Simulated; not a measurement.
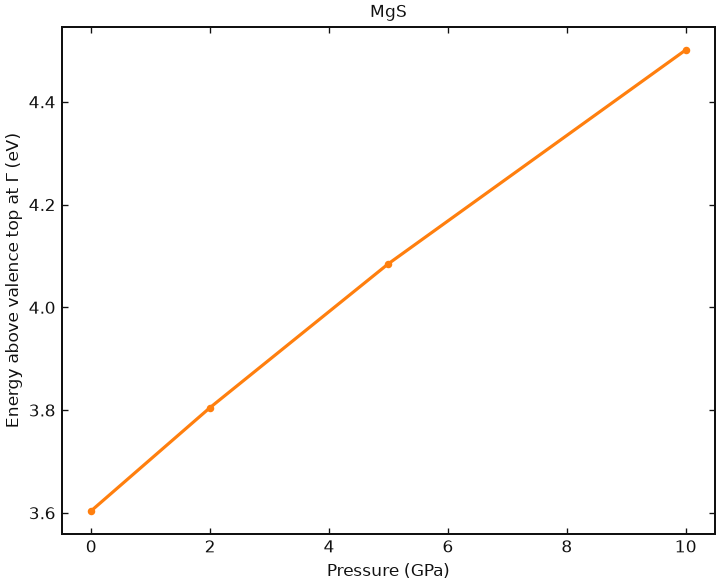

Lowest conduction level at Γ, counted from the valence-band top at Γ.

System: rocksalt MgS, space group Fm-3m (No. 225), 2 atoms in the primitive cell. Cell and atoms are relaxed at each pressure; at 0 GPa, cubic a = 5.230 Å. Level of theory: PBE, built-in PAW, no spin polarisation, no spin-orbit coupling, 9×9×9 k mesh, 420 eV cutoff, Fermi-Dirac smearing of 0.05 eV.

How does this level move from 0 GPa to 10 GPa?

Γ rises by 0.90 eV.

What is the pressure coefficient?

A straight line through the points has a slope of +89 at Γ (meV per GPa).

The values:
| pressure | Γ (eV) | volume (Å³/atom) |
| --- | --- | --- |
| 0 GPa | 3.60 | 17.88 |
| 2 GPa | 3.81 | 17.43 |
| 5 GPa | 4.08 | 16.84 |
| 10 GPa | 4.50 | 16.04 |

The smallest gap over all k points computed is 2.89, 2.94, 3.02 and 3.12 eV in turn; it lies up to 1.39 eV under the lowest value plotted. LDA, GGA and most meta-GGA functionals understate gaps. A mesh with an odd division misses points of the zone boundary, where a smaller gap can lie.

Run times: 4 timed runs behind this (PBE cell relaxation; inputs of 2 atoms) took 2.1 to 2.5 s of wall time each, on 2 threads of Arm Neoverse V2. Launch command: `dft run input.yaml --threads 2 --pin off --max-ram 5632MiB --backend cpu --events-out ev --progress --plain --runs-dir out`. The hosts were shared, and the program was a development build.
